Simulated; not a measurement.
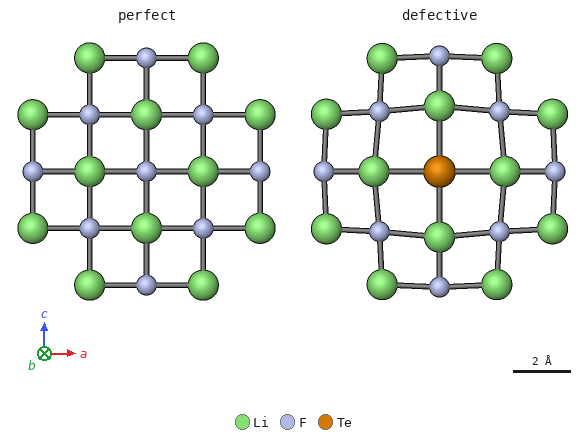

Left: perfect LiF. Right: the same region with one point defect, after relaxing the atoms in a supercell of 54 sites. A ball-and-stick model of the atoms within 5.4 Å of one point, in a slice 3.4 Å thick across the line of sight, seen along the b axis.

All numbers below come from an electronic-structure code, DFT, PBE, plane-wave PAW, default files, scalar-relativistic. Settings: plane-wave cutoff 420 eV; k-point mesh 3 × 3 × 3; occupations fermi dirac; smearing width 0.01 eV; no spin polarisation. A uniform background neutralises the charged cell. The axes drawn are those of the host's conventional cell.

> What kind of defect was made?

A fluorine atom is replaced by tellurium.

The charge state of the cell is −1.

> How does the lattice respond?

In the host the F atom has 6 Li at 2.01 Å; the Te atom ends with 6 Li at 2.32 Å. Of the host's atoms, a lithium atom moves furthest from its site, by 0.31 Å. Relaxing the atoms from the host's sites lowers the energy by 5.35 eV.

Limits of the set-up: the cell is charged, on a uniform background, and energies carry no finite-size correction.

Cost: the run behind this (54 atoms in its input) needed 2.9 min (wall time) on one thread of Arm Neoverse V1, with a peak memory of 1.1 GiB. Launch command: `dft run input.yaml --threads 1 --pin off --max-ram 3072MiB --backend cpu --events-out ev --progress --plain --runs-dir out`. The machine was shared, so the time is rough. The program was a development build.
